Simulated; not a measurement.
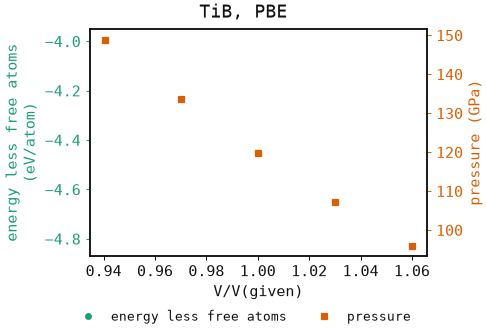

Plotted: energy less free atoms and pressure against V/V(given) for TiB, space group F-43m (No. 216).

Cell as given: a = 2.971 Å, b = 2.971 Å, c = 2.971 Å, α = 60.00°, β = 60.00°, γ = 60.00°; 2 atoms.

How it was computed, with an electronic-structure code: periodic Kohn-Sham DFT of a crystal at fixed atoms, scaled to the stated factor times the given cell; pressure positive in compression, energy less spherical unpolarised free atoms. Level: PBE.

```json
{"setting": "method", "value": "all-electron LAPW"}
{"setting": "relativity", "value": "scalar"}
{"setting": "k mesh", "value": "17×17×17"}
{"setting": "occupations", "value": "Fermi–Dirac"}
{"setting": "smearing width", "value": "0.03 eV"}
{"setting": "basis error target", "value": "1 (meV/atom)"}
{"setting": "nucleus", "value": "Gaussian"}
```

V(given) is 9.27 Å³/atom.

**What does the energy less free atoms do across the range?**

It falls from −3.9936 eV/atom at V/V(given) 0.941 to −4.8279 eV/atom at 1.060.

**Read off the course of the pressure.**

It falls from 148.9 GPa at V/V(given) 0.941 to 96.0 GPa at 1.060.

Note: cell far from its zero-pressure volume; the volumes run don't bracket the minimum of the energy, so any equilibrium value is extrapolated.

The computed values:

```json
{"V/V(given)": "0.941", "energy less free atoms (eV/atom)": "-3.9936", "pressure (GPa)": "148.9"}
{"V/V(given)": "0.970", "energy less free atoms (eV/atom)": "-4.2346", "pressure (GPa)": "133.7"}
{"V/V(given)": "1.000", "energy less free atoms (eV/atom)": "-4.4545", "pressure (GPa)": "119.8"}
{"V/V(given)": "1.030", "energy less free atoms (eV/atom)": "-4.6516", "pressure (GPa)": "107.3"}
{"V/V(given)": "1.060", "energy less free atoms (eV/atom)": "-4.8279", "pressure (GPa)": "96.0"}
```

Run times: 5 timed runs behind this (inputs of 2 atoms) took 28 to 31 s of wall time each (median 29 s), on one thread (processor not recorded). The program was a development build.
